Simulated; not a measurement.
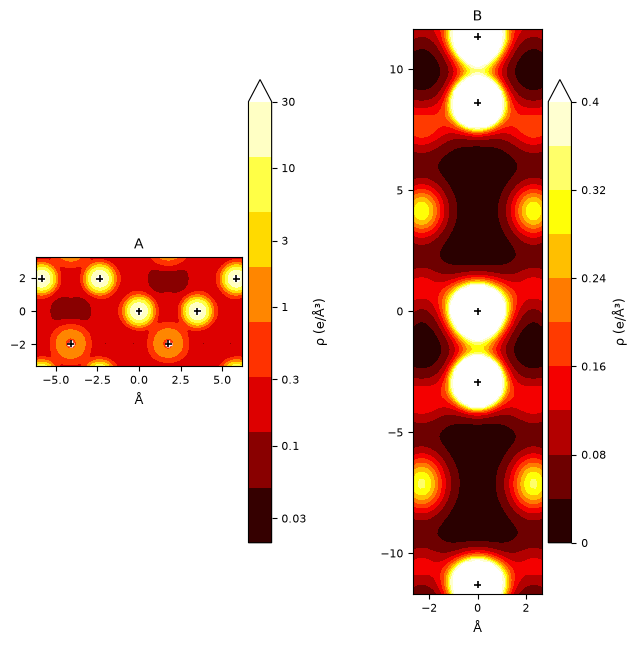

The valence charge density (pseudo) of 2 systems, each on a plane through atoms (crosses mark nuclei in the plane).

Computed with an electronic-structure code, Kohn-Sham DFT of a periodic cell, LDA, built-in PAW.

System 1: Hf₂S, the (110) plane of the conventional cell. Space group P6₃/mmc; a cell that goes back to a database of computed crystals (as listed there, or changed since), not necessarily the ambient phase; computed pressure about −6 GPa in this cell.

```
Hf S
1.0
     3.37427    0.00000    0.00000
    -1.68714    2.92221    0.00000
     0.00000    0.00000   11.71741
Hf S
4 2
Direct
  0.33333 0.66667 0.10019
  0.66667 0.33333 0.60019
  0.33333 0.66667 0.39981
  0.66667 0.33333 0.89981
  0.00000 0.00000 0.25000
  0.00000 0.00000 0.75000
```

System 2: In₂SbAs, the (100) plane of the conventional cell. Space group R3m; a cell that goes back to a database of computed crystals (as listed there, or changed since), not necessarily the ambient phase; computed pressure about −5 GPa in this cell.

> Which map belongs to which system?

Panel A is system 1, Hf₂S: the plane holds Hf and S. Hf–S (2.62 Å): ρ is about 0.36 e/Å³ halfway. Panel B is system 2, In₂SbAs: the plane holds Sb, In and As. In–As (2.72 Å): ρ is about 0.35 e/Å³ halfway.

Wall time of the runs: LDA single point (4 atoms), 17 s on 2 threads of Arm Neoverse V2; LDA band structure (6 atoms), 52 s on 2 threads of Arm Neoverse N1. Launch command: `dft run input.yaml --threads 2 --pin off --max-ram 5632MiB --backend cpu --events-out ev --progress --plain --runs-dir out`. Each time covers all that its run computed. The hosts were shared with other jobs. The program was a development build.
